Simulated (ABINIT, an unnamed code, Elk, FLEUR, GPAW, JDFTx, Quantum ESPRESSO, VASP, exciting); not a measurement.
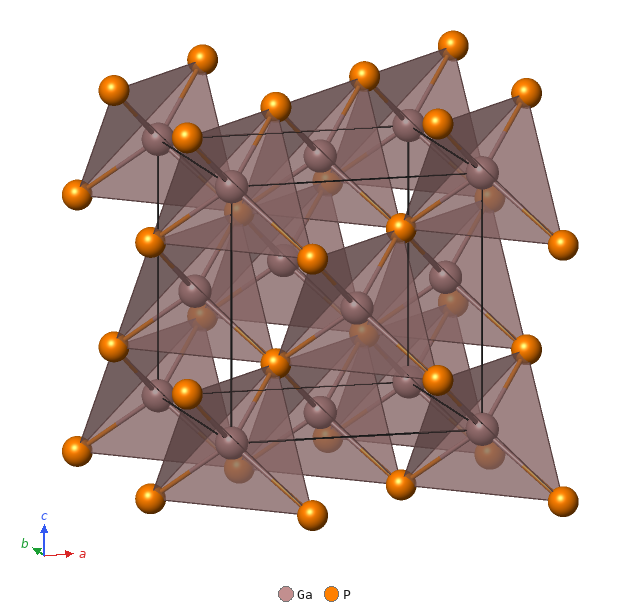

GaP, zinc blende type, space group F-43m (No. 216), a = 5.451 Å, b = 5.451 Å, c = 5.451 Å, α = 90.00°, β = 90.00°, γ = 90.00°. Polyhedral drawing of the structure, looking slightly off an axis. The lines enclose the conventional unit cell; boundary atoms appear with their images. A few atoms beyond the faces are included. The cell is a structure as deposited in the Crystallography Open Database.

One fixed geometry in nine programs or potential sets. Alike in all runs: functional PBE; k mesh 8 × 8 × 8 on the run's cell of 2 atoms; occupations fermi-dirac, width 0.05 eV; no spin polarisation; no spin-orbit coupling. A dash marks a pressure that wasn't computed or isn't reliable.

```tsv
program	gap (eV)	pressure (GPa)
GPAW (PAW data 1.2.1)	1.67	4.5
exciting (all-electron)	1.65	-
Quantum ESPRESSO (SSSP 1.3 efficiency)	1.64	2.4
FLEUR (all-electron)	1.65	-
JDFTx (PseudoDojo 0.5 standard)	1.64	2.6
VASP (PBE potentials, release 64 Ga_d, P)	?	?
ABINIT (JTH PAW PBE v2.0)	1.64	2.6
Elk (all-electron)	1.64	-
unnamed-code LAPW (all-electron)	1.64	2.5
```

> What does VASP (PBE potentials, release 64 Ga_d, P) give?

A gap of 1.64 eV and a pressure of 2.5 GPa. The other rows span 1.64 to 1.67 eV and 2.4 to 4.5 GPa.

> Is this cell larger or smaller than the equilibrium cell of this functional?

Smaller: all pressures given are positive (2.4 to 4.5 GPa), so its volume would grow.

Gaps are the least found on the k-mesh, which can miss the band edges. Plane-wave pressures hold the error of each finite cutoff.

Notes on single rows: GPAW (PAW data 1.2.1): the data sets keep Ga 3d, Li 1s and Be 1s frozen, and some such compounds lay over 1.5 % in volume off other programs; JDFTx (PseudoDojo 0.5 standard): the empty levels aren't tightly converged.

Run times:

|  | GPAW | exciting | Quantum ESPRESSO | FLEUR | JDFTx | VASP | ABINIT | Elk | unnamed code |
| --- | --- | --- | --- | --- | --- | --- | --- | --- | --- |
| wall time | - | - | - | - | - | - | - | - | 16 s |
| run on | 1 thread | 1 thread | 1 thread | 1 thread | 1 thread | 1 core | 1 thread | 4 threads | 1 thread |
| processor | AMD EPYC 7R43 (Zen 3) | Arm Neoverse V1 | AMD EPYC 9R14 (Zen 4) | Arm Neoverse V2 | Arm Neoverse V2 | Intel Xeon 6975P-C (Granite Rapids) | Arm Neoverse V2 | Arm Neoverse V1 | AMD EPYC 7R43 (Zen 3) |
| launch command | `OMP_NUM_THREADS=1 python run.py` | `OMP_NUM_THREADS=1 exciting_smp` | `OMP_NUM_THREADS=1 pw.x -in pw.in > pw.out` | `inpgen -f crystal.txt -profile fastHighL; fleur_MPI` | `jdftx -c 1 -i GaP.in -o GaP.out` | `mpirun -np 1 vasp_std > vasp.out` | `abinit run.abi > log 2>&1` | `OMP_NUM_THREADS=4 elk` | `dft run input.yaml --threads 1 --pin off --max-ram 3072MiB --backend cpu --events-out ev --progress --plain --runs-dir out` |

Each time is that of a single run on a host shared with other jobs, which can slow it. A time includes anything else that the run computed. The unnamed code was a development build. Quantum ESPRESSO was version 7.5.
